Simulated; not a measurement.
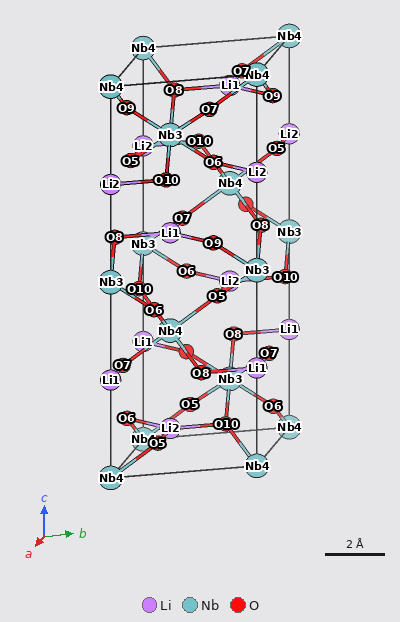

The structure as given in the input (ball-and-stick view of the cell 3 times as large as that of the calculation, set on its symmetry axes, seen slightly off an axis; atoms are numbered from 1 in the order of the input). An atom can appear more than once, as a periodic image. Near neighbours in the periodic cell (some may lie outside the picture): Li has 3 O at 2.00 Å; Nb has 6 O at 2.01 Å; O has 1 Li at 2.00 Å and 2 Nb at 2.01 Å.

**Geometry relaxation, with input and output: LiNbO3 (part 1 of 3)**

The run: geometry relaxation of LiNbO3 (R-3c, 10 atoms in the cell). Method and program: DFT, PBE, plane waves, PAW, spin-polarised.

The structure derives from a Materials Project entry. Some settings of this run were made unusual or wrong on purpose. Figures and captions count atoms from 1; the log counts them from 0 in places.

Input file
```yaml
crystal:
  lattice:
    - [2.6347188739, 1.5211556511, 4.6343661322]
    - [-2.6347188739, 1.5211556511, 4.6343661322]
    - [0.0, -3.0423113022, 4.6343661322]
  atoms:
    - { symbol: Li, position: [0.25, 0.25, 0.25] }
    - { symbol: Li, position: [0.75, 0.75, 0.75] }
    - { symbol: Nb, position: [0.5, 0.5, 0.5] }
    - { symbol: Nb, position: [0.0, 0.0, 0.0] }
    - { symbol: O, position: [0.12963, 0.37037, 0.75] }
    - { symbol: O, position: [0.37037, 0.75, 0.12963] }
    - { symbol: O, position: [0.87037, 0.62963, 0.25] }
    - { symbol: O, position: [0.25, 0.87037, 0.62963] }
    - { symbol: O, position: [0.62963, 0.25, 0.87037] }
    - { symbol: O, position: [0.75, 0.12963, 0.37037] }
basis:
  ecutwfc: 420
kpoints:
  mp_grid: { grid: [6, 6, 6] }
hamiltonian:
  xc: pbe
scf:
  occupations: { method: gaussian, width: 0.02 }
  max_iter: 80
output:
  forces: true
  eigenvalues: true
  stress: true
relax:
  adjacent_minimum: "off"
  f_tol: 0.005
  max_steps: 80
  cell: { stress_tol: 0.05 }
magnetization:
  spin_polarized: true
  initial_magnetization: 40
```

Command:
```bash
dft run input.yaml --threads 4 --pin off --max-ram 10240MiB --backend cpu --events-out ev --progress --plain --runs-dir out
```

Log
```
Warning: where an SCF of this run starts from atoms to list the orders of its open shells, Li (sites 0, 1, from 0) starts with 1.00 μB on its 2s shell, in the place of the 4.00 μB that the deck gives it: its open shells can hold no more by Hund's first rule. To start from spheres of the given moment, type scf.initial_density.shell_occupations: []
Warning: where an SCF of this run starts from atoms to list the orders of its open shells, O (sites 4, 5, 6, 7, 8, 9, from 0) starts with 2.00 μB on its 2p shell, in the place of the 4.00 μB that the deck gives it: its open shells can hold no more by Hund's first rule. To start from spheres of the given moment, type scf.initial_density.shell_occupations: []
The last accepted step is kept in [file] (removed where the run ends without a failure and the disk answers)
Engine: dft, aarch64-unknown-linux-gnu
Pseudopotentials: kind: paw
Pseudopotential: Li, paw, valence charge 3, recommended cutoff 420 eV (normal), Li.paw
Pseudopotential: Nb, paw, valence charge 13, recommended cutoff 420 eV (normal), Nb.paw
Pseudopotential: O, paw, valence charge 6, recommended cutoff 420 eV (normal), O.paw
Functional definition: PBE
  parameter kappa = 0.804
  parameter beta = 0.06672455060314922
  exchange = pbe_x(kappa = kappa, mu = beta*pi^2/3)
  correlation = pbe_c(beta = beta)
Crystal: 10 atoms, lattice volume = 111.442 Å³
Basis set: ecut = 420 eV, 2199 PW (Γ), exchange–correlation on 80×80×80 points (8 copies of the dense FFT grid, shifted against one another)
Bands: 65, of which v1, the nominal top of the filled ones, is band 34 counted from 1 (33 counted from 0)
Symmetry: 12 space group operations
Space group: R-3c (ITA 167), of the structure as read, at distance tolerance 4.8e-5 Å
Magnetic group: BNS 167.103 (UNI 1333), of the structure as read, at distance tolerance 4.8e-5 Å
k-points: 32 of 216
Non-local potential: Li, projectors of the file, l = 0: 3, l = 1: 2, l = 2: 1
Non-local potential: Nb, projectors of the file, l = 0: 3, l = 1: 2, l = 2: 2, l = 3: 1
Non-local potential: O, projectors of the file, l = 0: 2, l = 1: 2, l = 2: 1
PAW form: soft (Blöchl's): semilocal exchange-correlation on the pseudo side does not see the compensation charge
PAW one-centre angular grid: Li, 110 points (default); XC on 64 Gauss nodes
PAW one-centre angular grid: Nb, 590 points (default); XC on 64 Gauss nodes
PAW one-centre angular grid: O, 110 points (default); XC on 64 Gauss nodes
Initial density: superposition of atomic densities (chi_scale 0.1, normalization cell, long waves kept (reshape's long-wave potential 0.00 eV rms))
Starting moments: Σ|m| = 40 μB on 10 of 10 sites
Initial wavefunctions: pseudopotential atomic-orbital guess
Functional: x = pbe(κ = 0.804, μ = 0.2195149727645171), c = pbe(β = 0.06672455060314922)
SCF iter   1: F=—  HF=-12690.356703 eV  |F-HF|=—  |Δ(HF+E_count)|=         —  Δρ=2.25e-1 (↑1.45e-1 ↓2.25e-1)  dr2=8.44e1  dr2_m=2.11e1  M=40.000 μB ∫|m|=40.000 μB  β_m=0.30  ethr=3.10e-3  ⟨swp⟩=8.2  Hψ=19782  notcnv=0  defer=12
Mixer restart at iter 1: flushing history
preconditioner: auto → Kerker (q_TF=auto, 2.513 Å⁻¹)  [metal: Δε(μ)=0.004 eV  Ē_g=n/a eV  σ=0.020 eV  W_gap=0.12  n_scr=26 (ndim 8)  ℏωp=15.7 eV  f_vac=0.000  D(μ)=7.55/eV (n_scr^D=70)]
spin=Collinear: Kerker preconditioning applied to the charge; magnetization (m = ρ↑ − ρ↓) channel mixes plain (no charge-response kernel on spin).
SCF iter   2: F=—  HF=-12878.631534 eV  |F-HF|=—  |Δ(HF+E_count)|=         —  Δρ=1.88e-1 (↑1.49e-1 ↓1.88e-1)  dr2=3.85e0  dr2_m=2.84e1  M=4.919 μB ∫|m|=5.062 μB  β_m=0.30  ethr=3.10e-3  ⟨swp⟩=3.0  Hψ=9298  notcnv=0  defer=410
Mixer restart at iter 2: flushing history
SCF iter   3: F=—  HF=-12895.999114 eV  |F-HF|=—  |Δ(HF+E_count)|=    1.74e1  Δρ=1.63e-1 (↑1.28e-1 ↓1.63e-1)  dr2=4.84e0  dr2_m=2.09e1  M=2.030 μB ∫|m|=2.530 μB  β_m=0.50  ethr=3.10e-3  ⟨swp⟩=3.0  Hψ=7478  notcnv=0  defer=528
SCF iter   4: F=—  HF=-12929.099184 eV  |F-HF|=—  |Δ(HF+E_count)|=    3.31e1  Δρ=2.03e-2 (↑2.03e-2 ↓1.36e-2)  dr2=1.14e0  dr2_m=4.40e-2  M=0.000 μB ∫|m|=0.459 μB  β_m=0.61  ethr=3.10e-3  ⟨swp⟩=3.0  Hψ=9032  notcnv=0  defer=532
SCF iter   5: F=—  HF=-12928.920494 eV  |F-HF|=—  |Δ(HF+E_count)|=   1.79e-1  Δρ=1.51e-2 (↑1.51e-2 ↓1.38e-2)  dr2=3.21e-1  dr2_m=1.38e-1  M=0.000 μB ∫|m|=0.332 μB  β_m=0.81  ethr=1.68e-3  ⟨swp⟩=2.2  Hψ=6255  notcnv=0  defer=557
SCF iter   6: F=—  HF=-12929.102572 eV  |F-HF|=—  |Δ(HF+E_count)|=   1.82e-1  Δρ=4.61e-3 (↑2.44e-3 ↓4.61e-3)  dr2=3.33e-2  dr2_m=7.79e-3  M=0.000 μB ∫|m|=0.073 μB  β_m=0.90  ethr=4.72e-4  ⟨swp⟩=2.6  Hψ=7107  notcnv=0  defer=559
SCF iter   7: F=—  HF=-12929.133135 eV  |F-HF|=—  |Δ(HF+E_count)|=         —  Δρ=2.57e-3 (↑2.37e-3 ↓2.57e-3)  dr2=4.53e-3  dr2_m=5.66e-3  M=0.000 μB ∫|m|=0.022 μB  β_m=0.90  ethr=4.90e-5  ⟨swp⟩=2.5  Hψ=7303  notcnv=0  defer=561
Mixer restart at iter 7: flushing history
SCF iter   8: F=—  HF=-12929.133577 eV  |F-HF|=—  |Δ(HF+E_count)|=   4.43e-4  Δρ=5.37e-4 (↑5.37e-4 ↓5.14e-4)  dr2=1.34e-3  dr2_m=1.44e-4  M=0.000 μB ∫|m|=0.007 μB  β_m=0.95  ethr=6.66e-6  ⟨swp⟩=2.7  Hψ=7197  notcnv=0  defer=561
SCF iter   9: F=—  HF=-12929.133376 eV  |F-HF|=—  |Δ(HF+E_count)|=   2.01e-4  Δρ=2.09e-4 (↑2.09e-4 ↓1.25e-4)  dr2=1.67e-4  dr2_m=9.29e-6  M=0.000 μB ∫|m|=0.001 μB  β_m=0.98  ethr=1.96e-6  ⟨swp⟩=2.8  Hψ=5986  notcnv=0  defer=561
SCF iter  10: F=—  HF=-12929.133459 eV  |F-HF|=—  |Δ(HF+E_count)|=   8.29e-5  Δρ=7.34e-5 (↑7.16e-5 ↓7.34e-5)  dr2=2.61e-5  dr2_m=2.28e-8  M=0.000 μB ∫|m|=0.000 μB  β_m=0.99  ethr=2.45e-7  ⟨swp⟩=2.0  Hψ=5166  notcnv=0  defer=561
SCF iter  11: F=—  HF=-12929.133452 eV  |F-HF|=—  |Δ(HF+E_count)|=   7.05e-6  Δρ=2.26e-5 (↑2.26e-5 ↓2.20e-5)  dr2=5.12e-6  dr2_m=5.03e-9  M=0.000 μB ∫|m|=0.000 μB  β_m=0.99  ethr=3.84e-8  ⟨swp⟩=2.6  Hψ=5612  notcnv=0  defer=561
SCF iter  12: F=—  HF=-12929.133454 eV  |F-HF|=—  |Δ(HF+E_count)|=   1.41e-6  Δρ=1.42e-5 (↑1.42e-5 ↓1.09e-5)  dr2=8.64e-7  dr2_m=3.94e-9  M=0.000 μB ∫|m|=0.000 μB  β_m=1.00  ethr=7.52e-9  ⟨swp⟩=2.0  Hψ=5205  notcnv=0  defer=561
SCF iter  13: F=—  HF=-12929.133454 eV  |F-HF|=—  |Δ(HF+E_count)|=   8.87e-8  Δρ=3.75e-6 (↑2.22e-6 ↓3.75e-6)  dr2=3.35e-8  dr2_m=1.89e-9  M=0.000 μB ∫|m|=0.000 μB  β_m=1.00  ethr=1.27e-9  ⟨swp⟩=2.1  Hψ=5349  notcnv=0  defer=561
SCF iter  14: F=—  HF=-12929.133454 eV  |F-HF|=—  |Δ(HF+E_count)|=   1.96e-8  Δρ=1.06e-6 (↑1.06e-6 ↓7.82e-7)  dr2=4.44e-9  dr2_m=3.85e-11  M=0.000 μB ∫|m|=0.000 μB  β_m=1.00  ethr=4.93e-11  ⟨swp⟩=2.9  Hψ=6426  notcnv=0  defer=561
SCF iter  15: F=-12929.133454 eV  HF=-12929.133454 eV  |F-HF|=6.55e-11  |Δ(HF+E_count)|=   1.25e-9  Δρ=2.14e-7 (↑1.18e-7 ↓2.14e-7)  dr2=1.21e-10  dr2_m=4.21e-12  M=0.000 μB ∫|m|=0.000 μB  ethr=6.53e-12  ⟨swp⟩=8.2  Hψ=17247  notcnv=0
WARN: the starting moments were not kept: the SCF closed with an absolute magnetisation of 2.8e-6 μB, where they sum to 40 μB in size (10 sites). That is at most 0.1 of that sum. Measured as dr2_m measures the in/out step, that magnetisation stands 9.4e-13 eV from none, at or under the dr2_threshold of 1.0e-7 eV: it is no larger than a step whose dr2_m would equal this threshold. The system may hold no moment; this SCF shows only that its start led to no more than that. To try another start: raise the starting moments (crystal.atoms[].spin, magnetization.per_species, magnetization.initial_magnetization, or on a non-collinear deck that types none of these the spinor_matrix: blocks that start its atoms; where the total moment is fixed, keep their sum and leave initial_magnetization as it is; typed ones take the place of any that the run laid by itself, positive ones on a crystal's lanthanoids without a Hubbard term where scf.initial_density.shell_occupations: [] is typed) or, if the notice of its spin-set hold's release reads "site moments contracting" or "site moments show no strong build", lengthen the hold (scf.mixing.spin_hold: { on: { confirm: 4 } }). Each may lead to a state that holds a moment. A second SCF, from the converged charge density, with the starting moments and any scf.initial_density.shell_occupations laid on it anew, would have followed, and was not run: the deck does not ask for one (magnetization.retry_lost_moments is false, the default). To let it run, set magnetization.retry_lost_moments: true and run the deck again, where that key's refused combinations let it; where memory then withholds it, that run's warning says so.
SCF 1 converged in 15 iterations: F = -12929.133454 eV  dr2 = 1.21e-10
  greatest PAW one-centre occupation: 1.000 electrons in one spin orbital (limit 2), on the Li atom at site 1 (counted from 0), in its partial waves of l = 0
relax step   1: F+E_penalty+E_count = -12929.13345374 eV  Δ(F+E_penalty+E_count) = +0.000e0 eV  max|allowed force component| = 2.117e-1 eV/Å  Δτ_max = 0.0000 Å  P = -5.208 GPa  Ω = 111.442 Å³  (15 SCF iters, dr2 threshold 1.00e-7 eV, accepted)
Crystal: 10 atoms, lattice volume = 108.643 Å³
Basis set: ecut = 420 eV, 2133 PW (Γ), exchange–correlation on 80×80×80 points (8 copies of the dense FFT grid, shifted against one another)
Initial density: handed on by an earlier stage of this run
Starting moments: Σ|m| = 40 μB on 10 of 10 sites; this step starts from the density that it was given
Initial wavefunctions: those handed on with the density
iter 1 solved again at ethr=1.94e-5 eV; its pass at ethr=3.10e-3 eV (dr2=1.32e-2 eV) is discarded
```

A run of the calculation behind this (10 atoms in its input) took 79 s of wall time on 4 threads of Arm Neoverse V1, with a peak memory of 0.71 GiB. The host was shared, and the program was a development build.
